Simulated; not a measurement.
**SiC: geometry relaxation**

- system: SiC (4 atoms in the cell)
- method: DFT PBE, scalar-relativistic, plane waves, PAW, no spin polarisation

The structure derives from a Materials Project entry. It belongs to a series of runs on one base structure; here: biaxial strain in the a-b plane, c and atoms relaxed: +1.0 %. Figures and captions count atoms from 1; the log counts them from 0 in places.

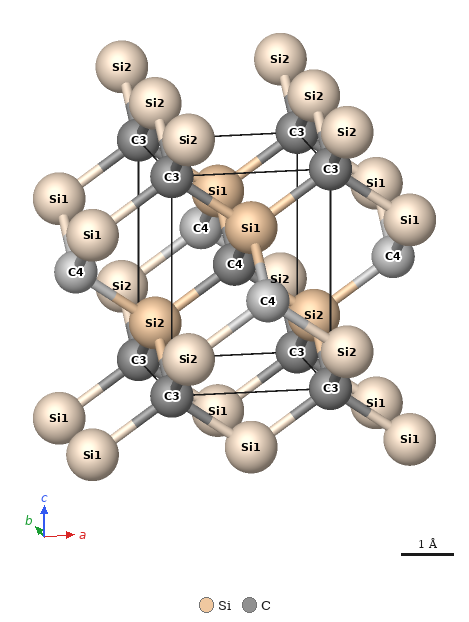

Figure 1. The structure as given in the input (ball-and-stick view of the cell of the calculation, seen slightly off an axis; neighbours outside the cell are drawn fainter; atoms are numbered from 1 in the order of the input). Near neighbours in the crystal (not all of them lie inside the picture): Si has 4 C at 1.91 Å; C has 4 Si at 1.91 Å.

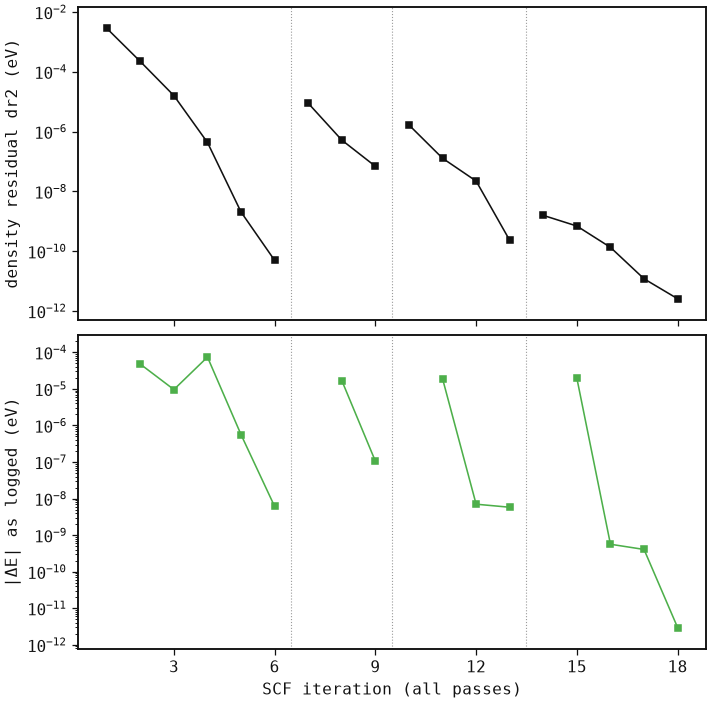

Figure 2. Convergence of the self-consistent field: density residual dr2 and size of the energy change against the SCF iteration. The dotted lines part the SCF passes of the relaxation: geometry steps, rejected trials and re-solves on a re-selected basis. The passes take 6, 3, 4 and 5 iterations.

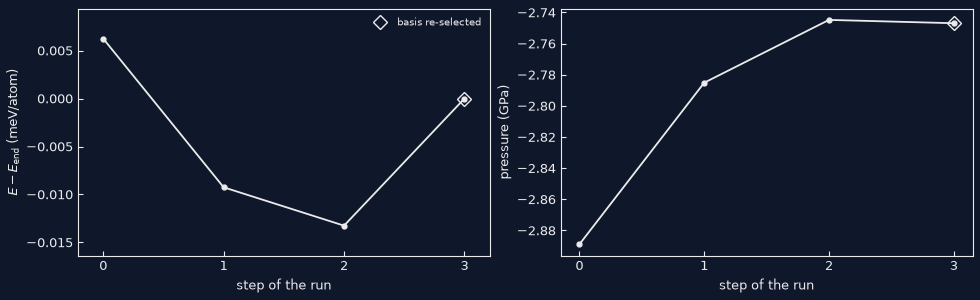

Figure 3. Progress of the relaxation, step by step (the first geometry is step 0 here and step 1 in the log). The atoms keep their places relative to the cell (all moves are under 0.005 Å). The energy falls by next to nothing (0.0 meV per atom) in 2 geometry steps. All forces vanish by symmetry, so only the cell relaxes. Pressure: −2.89 GPa at the start and −2.75 GPa at the end. A last SCF at the same geometry on a re-selected plane-wave basis shifts the energy by +0.0 meV per atom.

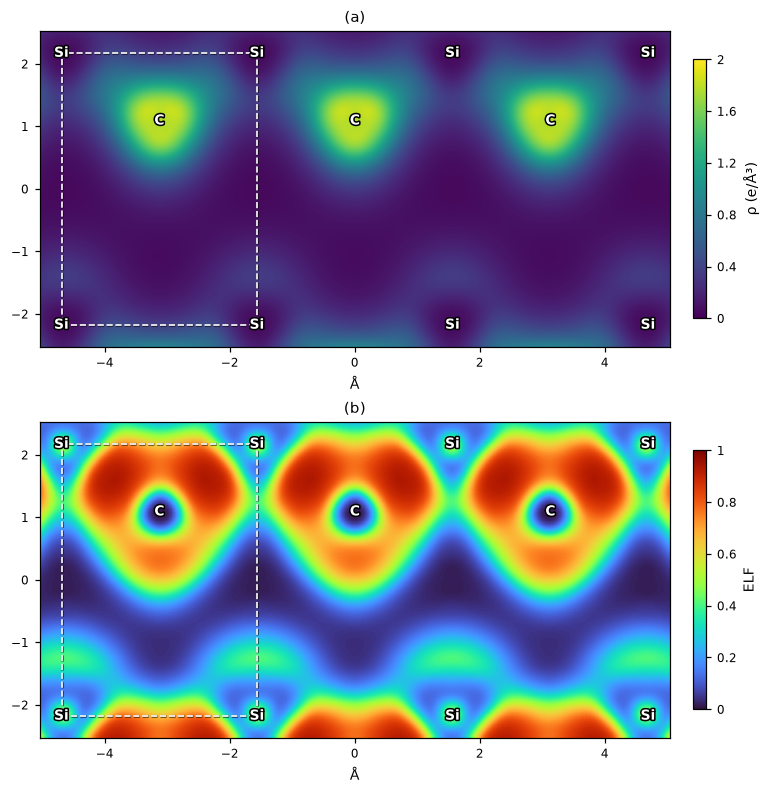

Figure 4. (a) valence pseudo-density; (b) ELF on the (100) plane of the conventional cell. The section cuts through Si and C sites. Si–C (1.90 Å): ρ is about 0.86 e/Å³ halfway; the ELF peaks at about 0.95 between the atoms (localised, shared-pair bonding). Away from the nuclei the density in this plane falls to 0.05 e/Å³ at its lowest. The plotted fields are those of the smooth pseudo-waves, so they aren't physical inside the PAW spheres.

These pictures come from the run below.

Input file:
```yaml
crystal:
  lattice:
    - [2.2117616006, 2.2117616006, 0.0]
    - [-2.2117616006, 2.2117616006, 0.0]
    - [0.0, 0.0, 4.3534475861]
  atoms:
    - { symbol: Si, position: [0.5, 0.0, 0.75] }
    - { symbol: Si, position: [0.0, 0.5, 0.25] }
    - { symbol: C, position: [0.0, 0.0, 0.0] }
    - { symbol: C, position: [0.5, 0.5, 0.5] }
basis:
  ecutwfc: 420
kpoints:
  mp_grid: { grid: [10, 10, 6] }
hamiltonian:
  xc: pbe
scf:
  occupations: { method: gaussian, width: 0.02 }
output:
  forces: true
  stress: true
  eigenvalues: true
  write_density: true
  write_potential: true
  elf: true
  volumetric_format: npy
relax:
  adjacent_minimum: "off"
  f_tol: 0.008
  max_steps: 40
  cell: { stress_tol: 0.015, fix: [a, b, gamma] }
```

Run as:
```bash
dft run input.yaml --threads 1 --pin off --max-ram 2560MiB --backend cpu --events-out ev --progress --plain --runs-dir out
```

The program's output:
```
Engine: dft, x86_64-unknown-linux-gnu
Pseudopotentials: kind: paw
Pseudopotential: Si, paw, valence charge 4, recommended cutoff 420 eV (normal), Si.paw
Pseudopotential: C, paw, valence charge 4, recommended cutoff 420 eV (normal), C.paw
Functional definition: PBE
  parameter kappa = 0.804
  parameter beta = 0.06672455060314922
  exchange = pbe_x(kappa = kappa, mu = beta*pi^2/3)
  correlation = pbe_c(beta = beta)
Crystal: 4 atoms, lattice volume = 42.593 Å³
Basis set: ecut = 420 eV, 847 PW (Γ), exchange–correlation on 48×48×60 points (8 copies of the dense FFT grid, shifted against one another)
Bands: 12, of which v1, the nominal top of the filled ones, is band 8 counted from 1 (7 counted from 0)
Symmetry: 16 space group operations
Space group: I-4m2 (ITA 119), of the structure as read, at distance tolerance 3.5e-5 Å
k-points: 84 of 600 (time reversal used)
Non-local potential: Si, projectors of the file, l = 0: 2, l = 1: 2, l = 2: 2
Non-local potential: C, projectors of the file, l = 0: 2, l = 1: 2, l = 2: 1
PAW form: soft (Blöchl's): semilocal exchange-correlation on the pseudo side does not see the compensation charge
PAW one-centre angular grid: Si, 110 points (default); XC on 64 Gauss nodes
PAW one-centre angular grid: C, 110 points (default); XC on 64 Gauss nodes
Initial density: superposition of atomic densities (neutral atoms: chi_scale 0, normalization atom), corrected by the library's trained network
Initial wavefunctions: pseudopotential atomic-orbital guess
Functional: x = pbe(κ = 0.804, μ = 0.2195149727645171), c = pbe(β = 0.06672455060314922)
SCF iter   1: F=—  HF=-1774.309451 eV  |F-HF|=—  |Δ(HF+E_count)|=         —  Δρ=2.47e-3  dr2=2.84e-3  ethr=1.77e-3  ⟨swp⟩=5.9  Hψ=6919  notcnv=0
preconditioner: auto → none  [insulator: Δε(μ)=1.196 eV  Ē_g=11.756 eV  σ=0.020 eV  W_gap=1.00  n_scr=6 (ndim 8)  ℏωp=22.8 eV  f_vac=0.000  D(μ)=0.00/eV (n_scr^D=0)  ε∞_Penn≈4.7]
SCF iter   2: F=—  HF=-1774.309403 eV  |F-HF|=—  |Δ(HF+E_count)|=   4.75e-5  Δρ=8.83e-4  dr2=2.20e-4  ethr=1.77e-5  ⟨swp⟩=2.2  Hψ=2630  notcnv=0
SCF iter   3: F=—  HF=-1774.309413 eV  |F-HF|=—  |Δ(HF+E_count)|=   9.57e-6  Δρ=3.60e-4  dr2=1.59e-5  ethr=1.38e-6  ⟨swp⟩=2.0  Hψ=1544  notcnv=0
SCF iter   4: F=—  HF=-1774.309487 eV  |F-HF|=—  |Δ(HF+E_count)|=   7.41e-5  Δρ=4.02e-5  dr2=4.31e-7  ethr=9.92e-8  ⟨swp⟩=2.1  Hψ=1630  notcnv=0
iter 5 did not close the SCF: its close was put off for the readings that it lacked (scf_convergence_deferred on its scf_iter line)
SCF iter   5: F=-1774.309487 eV  HF=-1774.309487 eV  |F-HF|=5.57e-9  |Δ(HF+E_count)|=   5.58e-7  Δρ=3.27e-6  dr2=2.03e-9  ethr=2.69e-9  ⟨swp⟩=2.0  Hψ=1672  notcnv=0
SCF iter   6: F=-1774.309487 eV  HF=-1774.309487 eV  |F-HF|=1.26e-10  |Δ(HF+E_count)|=   6.08e-9  Δρ=4.58e-7  dr2=4.92e-11  ethr=1.27e-11  ⟨swp⟩=5.0  Hψ=5313  notcnv=0
SCF 1 converged in 6 iterations: F = -1774.309487 eV  dr2 = 4.92e-11
  greatest PAW one-centre occupation: 0.642 electrons in one spin orbital (limit 2), on the C atom at site 3 (counted from 0), in its partial waves of l = 0
relax step   1: F+E_penalty+E_count = -1774.30948743 eV  Δ(F+E_penalty+E_count) = +0.000e0 eV  max|allowed force component| = 5.551e-17 eV/Å  Δτ_max = 0.0000 Å  P = -2.889 GPa  Ω = 42.593 Å³  fix = [a, b, gamma]  reactions: a -4.204, b -4.204 GPa  (6 SCF iters, dr2 threshold 1.00e-7 eV, accepted)
Crystal: 4 atoms, lattice volume = 42.571 Å³
Basis set: ecut = 420 eV, 839 PW (Γ), exchange–correlation on 48×48×60 points (8 copies of the dense FFT grid, shifted against one another)
Initial density: handed on by an earlier stage of this run
Initial wavefunctions: those handed on with the density
iter 1 solved again at ethr=5.50e-8 eV; its pass at ethr=3.10e-3 eV (dr2=8.79e-6 eV) is discarded
SCF iter   1: F=—  HF=-1774.309532 eV  |F-HF|=—  |Δ(HF+E_count)|=         —  Δρ=1.32e-4  dr2=8.84e-6  ethr=5.50e-8  ⟨swp⟩=2.0  Hψ=6604  notcnv=0
preconditioner: auto → none  [insulator: Δε(μ)=1.218 eV  Ē_g=11.769 eV  σ=0.020 eV  W_gap=1.00  n_scr=6 (ndim 8)  ℏωp=22.8 eV  f_vac=0.000  D(μ)=0.00/eV (n_scr^D=0)  ε∞_Penn≈4.7]
SCF iter   2: F=—  HF=-1774.309549 eV  |F-HF|=—  |Δ(HF+E_count)|=   1.69e-5  Δρ=3.87e-5  dr2=5.18e-7  ethr=5.50e-8  ⟨swp⟩=2.0  Hψ=1612  notcnv=0
SCF iter   3: F=-1774.309549 eV  HF=-1774.309549 eV  |F-HF|=2.17e-9  |Δ(HF+E_count)|=   1.05e-7  Δρ=1.46e-5  dr2=6.87e-8  ethr=1.05e-9  ⟨swp⟩=8.4  Hψ=6323  notcnv=0
SCF 2 converged in 3 iterations: F = -1774.309549 eV  dr2 = 6.87e-8
relax step   2: F+E_penalty+E_count = -1774.30954870 eV  Δ(F+E_penalty+E_count) = -6.127e-5 eV  max|allowed force component| = 4.857e-17 eV/Å  Δτ_max = 0.0000 Å  P = -2.785 GPa  Ω = 42.571 Å³  energy of the carried Pulay correction = +3.863e-5 eV  fix = [a, b, gamma]  reactions: a -4.142, b -4.142 GPa  (3 SCF iters, dr2 threshold 1.68e-7 eV, accepted)
Crystal: 4 atoms, lattice volume = 42.563 Å³
iter 1 solved again at ethr=1.04e-8 eV; its pass at ethr=3.10e-3 eV (dr2=1.66e-6 eV) is discarded
SCF iter   1: F=—  HF=-1774.309546 eV  |F-HF|=—  |Δ(HF+E_count)|=         —  Δρ=5.77e-5  dr2=1.66e-6  ethr=1.04e-8  ⟨swp⟩=1.2  Hψ=6254  notcnv=0
preconditioner: auto → none  [insulator: Δε(μ)=1.215 eV  Ē_g=11.770 eV  σ=0.020 eV  W_gap=1.00  n_scr=6 (ndim 8)  ℏωp=22.8 eV  f_vac=0.000  D(μ)=0.00/eV (n_scr^D=0)  ε∞_Penn≈4.7]
SCF iter   2: F=—  HF=-1774.309565 eV  |F-HF|=—  |Δ(HF+E_count)|=   1.90e-5  Δρ=2.06e-5  dr2=1.28e-7  ethr=1.04e-8  ⟨swp⟩=2.0  Hψ=1568  notcnv=0
SCF iter   3: F=—  HF=-1774.309565 eV  |F-HF|=—  |Δ(HF+E_count)|=   7.00e-9  Δρ=8.56e-6  dr2=2.21e-8  ethr=8.06e-11  ⟨swp⟩=7.5  Hψ=5416  notcnv=0
SCF iter   4: F=-1774.309565 eV  HF=-1774.309565 eV  |F-HF|=2.16e-10  |Δ(HF+E_count)|=   5.78e-9  Δρ=1.17e-6  dr2=2.30e-10  ethr=8.06e-11  ⟨swp⟩=7.0  Hψ=5080  notcnv=0
SCF 3 converged in 4 iterations: F = -1774.309565 eV  dr2 = 2.30e-10
relax step   3: F+E_penalty+E_count = -1774.30956540 eV  Δ(F+E_penalty+E_count) = -1.670e-5 eV  max|allowed force component| = 2.325e-16 eV/Å  Δτ_max = 0.0000 Å  P = -2.745 GPa  Ω = 42.563 Å³  energy of the carried Pulay correction = +5.345e-5 eV  fix = [a, b, gamma]  reactions: a -4.117, b -4.117 GPa  (4 SCF iters, dr2 threshold 1.29e-8 eV, accepted)
Initial wavefunctions: pseudopotential atomic-orbital guess (no wavefunctions were taken with the density)
iter 1 solved again at ethr=5.15e-8 eV; its pass at ethr=3.10e-3 eV (dr2=8.24e-6 eV) is discarded
SCF iter   1: F=—  HF=-1774.309492 eV  |F-HF|=—  |Δ(HF+E_count)|=         —  Δρ=4.14e-6  dr2=1.57e-9  ethr=5.15e-8  ⟨swp⟩=3.1  Hψ=9822  notcnv=0
preconditioner: auto → none  [insulator: Δε(μ)=1.214 eV  Ē_g=11.770 eV  σ=0.020 eV  W_gap=1.00  n_scr=6 (ndim 8)  ℏωp=22.8 eV  f_vac=0.000  D(μ)=0.00/eV (n_scr^D=0)  ε∞_Penn≈4.7]
SCF iter   2: F=—  HF=-1774.309512 eV  |F-HF|=—  |Δ(HF+E_count)|=   1.95e-5  Δρ=2.32e-6  dr2=6.92e-10  ethr=9.84e-12  ⟨swp⟩=3.3  Hψ=2289  notcnv=0
SCF iter   3: F=—  HF=-1774.309512 eV  |F-HF|=—  |Δ(HF+E_count)|=  5.62e-10  Δρ=1.34e-6  dr2=1.34e-10  ethr=4.33e-12  ⟨swp⟩=2.2  Hψ=1687  notcnv=0
SCF iter   4: F=—  HF=-1774.309512 eV  |F-HF|=—  |Δ(HF+E_count)|=  4.05e-10  Δρ=1.96e-7  dr2=1.19e-11  ethr=1.00e-12  ⟨swp⟩=2.0  Hψ=1654  notcnv=0
SCF iter   5: F=-1774.309512 eV  HF=-1774.309512 eV  |F-HF|=9.09e-13  |Δ(HF+E_count)|=  2.96e-12  Δρ=8.64e-8  dr2=2.56e-12  ethr=1.00e-12  ⟨swp⟩=5.0  Hψ=3731  notcnv=0
SCF 4 converged in 5 iterations: F = -1774.309512 eV  dr2 = 2.56e-12
relax step   4: F+E_penalty+E_count = -1774.30951191 eV  Δ(F+E_penalty+E_count) = +5.349e-5 eV  max|allowed force component| = 2.116e-16 eV/Å  Δτ_max = 0.0000 Å  P = -2.747 GPa  Ω = 42.563 Å³  fix = [a, b, gamma]  reactions: a -4.119, b -4.119 GPa  stress off target by 3.53e-3 GPa on what of the cell is left free  SCF on the basis re-selected at this cell (its energy is not comparable with the rows above)  (5 SCF iters)
basis re-selected at this cell: Δ(F+E_penalty+E_count) = +5.349e-5 eV, ΔP = -0.002 GPa vs the last step (what re-selecting the basis moved, of the pressure what is left beyond the Pulay correction that the steps carried, after the strain that the cell walked since its last selection, with what the two solves' SCF thresholds leave and, on support functions, any second-order correction that the steps lacked; it is no measure of the basis error at this ecutwfc). This SCF's stress stands 3.53e-3 GPa from its target on what of the cell is left free (relax.cell.stress_tol is 1.50e-2 GPa) and its largest allowed force component is 2.12e-16 eV/Å (relax.f_tol is 8.00e-3 eV/Å): within both
SCF converged after 5 iterations
Free energy (F): -1774.309512 eV
Harris-Foulkes:  -1774.309512 eV  (|F-HF|=9.09e-13)
Internal energy: -1774.309512 eV  (E = F + TS)
E sigma→0 (E₀):  -1774.309512 eV
Fermi energy:    9.810759 eV
--- Per-component energies (eV) ---
  E_band       = 52.960520
  E_kinetic    = 268.423067
  E_local      = -212.186106  (includes V_loc(G=0)·N_el)
  E_nonlocal   = 103.008802
  E_hartree    = 64.651438
  E_xc         = -210.004730
  E_vxc        = -217.435031  (∫ρ·V_xc dr)
  E_paw        = -1223.918348  (= ΣΔE_a)
  E_vpaw       = -18.153115  (= ΣTr[D̂ρ^β])
  E_aug_tail   = 0.000025  (compensation charges beyond the density's cutoff)
  E_ewald      = -564.283659
  E_smearing   = -0.000000  (= −TS)
  E_closure    = -0.000000  (closes the sum)
  Σ components = -1774.309512   (vs F -1774.309512, Δ=0.00e0)
--- Forces (eV/Å), atoms counted from 1 ---
  atom   1  Si     0.00000000     0.00000000    -0.00000000
  atom   2  Si     0.00000000     0.00000000    -0.00000000
  atom   3  C     -0.00000000    -0.00000000     0.00000000
  atom   4  C     -0.00000000    -0.00000000     0.00000000
  max |Σ_I F_I| component: 2.50e-16 eV/Å
--- Stress (GPa, compression-positive) ---
       -4.118573      -0.000000      -0.000000
       -0.000000      -4.118573       0.000000
       -0.000000       0.000000      -0.003535
  P = ⅓ Tr σ = -2.7469 GPa (-27.469 kbar)
--- Band table (eV; the first three rows and the last of 84) ---
  k-point 0: bands = ["-6.0549", "-1.0844", "1.5564", "5.8830", "5.8830", "9.0943", "9.0943", "9.2037", "10.4178", "13.1683", "15.0150", "16.2176"]
  k-point 1: bands = ["-5.8740", "-1.9486", "2.5394", "6.0318", "6.0318", "8.6468", "8.7515", "8.7515", "10.7487", "13.3963", "15.4359", "15.8117"]
  k-point 2: bands = ["-5.3365", "-3.2899", "4.2073", "6.4661", "6.4661", "7.3914", "7.9774", "7.9774", "11.7023", "14.0971", "14.4980", "16.1745"]
  k-point 83: bands = ["-0.9768", "-0.9768", "2.1072", "2.1072", "4.2495", "4.2495", "4.5493", "4.5493", "14.4499", "14.4499", "18.4185", "18.4185"]
--- Relaxed structure (3 steps of the walk, 3 accepted, 1 SCFs on fresh bases) ---
  F+E_penalty+E_count = -1774.30951191 eV   max|allowed force component| = 2.116e-16 eV/Å   (the final SCF, on the basis selected at the relaxed cell)
  cell:  # Å, volume = 42.5628 Å³
    - [2.2117616006, 2.2117616006, 1.585655496410304e-33]
    - [-2.2117616006, 2.2117616006, 1.097761497514826e-33]
    - [4.8016498504811665e-34, 2.640907417764642e-33, 4.350345901475742]
  atoms:
    - { symbol: Si, position: [0.5, -3.6634979649203023e-34, 0.7500000000000001] }
    - { symbol: Si, position: [-1.7639064275542196e-34, 0.5, 0.25] }
    - { symbol: C, position: [-1.0850578407671728e-34, 9.898176541167628e-35, -5.184280065263543e-37] }
    - { symbol: C, position: [0.5, 0.5, 0.5] }
```

Trajectory as extended XYZ (Å, eV, eV/Å), 4 frames, from step=1 to step=4:
```
4
Lattice="2.2118 2.2118 0.0000 -2.2118 2.2118 0.0000 0.0000 0.0000 4.3534" Properties=species:S:1:pos:R:3:forces:R:3 step=1 energy=-1774.30949 pressure_GPa=-2.89
Si    1.1059    1.1059    3.2651    0.0000   0.0000   0.0000
Si   -1.1059    1.1059    1.0884    0.0000   0.0000   0.0000
C     0.0000    0.0000    0.0000    0.0000   0.0000   0.0000
C     0.0000    2.2118    2.1767    0.0000   0.0000   0.0000
4
Lattice="2.2118 2.2118 0.0000 -2.2118 2.2118 0.0000 0.0000 0.0000 4.3512" Properties=species:S:1:pos:R:3:forces:R:3 step=2 energy=-1774.30955 pressure_GPa=-2.79
Si    1.1059    1.1059    3.2634    0.0000   0.0000   0.0000
Si   -1.1059    1.1059    1.0878    0.0000   0.0000   0.0000
C     0.0000    0.0000    0.0000    0.0000   0.0000   0.0000
C     0.0000    2.2118    2.1756    0.0000   0.0000   0.0000
4
Lattice="2.2118 2.2118 0.0000 -2.2118 2.2118 0.0000 0.0000 0.0000 4.3503" Properties=species:S:1:pos:R:3:forces:R:3 step=3 energy=-1774.30957 pressure_GPa=-2.74
Si    1.1059    1.1059    3.2628    0.0000   0.0000   0.0000
Si   -1.1059    1.1059    1.0876    0.0000   0.0000   0.0000
C     0.0000    0.0000    0.0000    0.0000   0.0000   0.0000
C     0.0000    2.2118    2.1752    0.0000   0.0000   0.0000
4
Lattice="2.2118 2.2118 0.0000 -2.2118 2.2118 0.0000 0.0000 0.0000 4.3503" Properties=species:S:1:pos:R:3:forces:R:3 step=4 energy=-1774.30951 pressure_GPa=-2.75
Si    1.1059    1.1059    3.2628    0.0000   0.0000   0.0000
Si   -1.1059    1.1059    1.0876    0.0000   0.0000   0.0000
C     0.0000    0.0000    0.0000    0.0000   0.0000   0.0000
C     0.0000    2.2118    2.1752    0.0000   0.0000   0.0000
```

Results in brief:

```json
{"quantity": "outcome", "value": "converged"}
{"quantity": "space group (tolerance 0.01 Å)", "value": "I-4m2 (119)"}
{"quantity": "electrons treated", "value": "16"}
{"quantity": "free energy", "value": "−1774.3095 eV"}
{"quantity": "Fermi energy", "value": "9.811 eV"}
{"quantity": "gap on the k-point mesh", "value": "1.21 eV"}
{"quantity": "pressure", "value": "−2.75 GPa"}
{"quantity": "final volume", "value": "42.56 Å³"}
{"quantity": "largest force (length of the vector) at the end", "value": "under 0.001 eV/Å"}
{"quantity": "final cell", "value": "a = 3.128 Å, b = 3.128 Å, c = 4.350 Å, α = 90.00°, β = 90.00°, γ = 90.00°"}
{"quantity": "hardware", "value": "1 thread of AMD EPYC (Zen 5), 64 GiB of memory available, shared host"}
{"quantity": "wall time", "value": "6.9 s"}
{"quantity": "peak memory", "value": "0.43 GiB"}
```
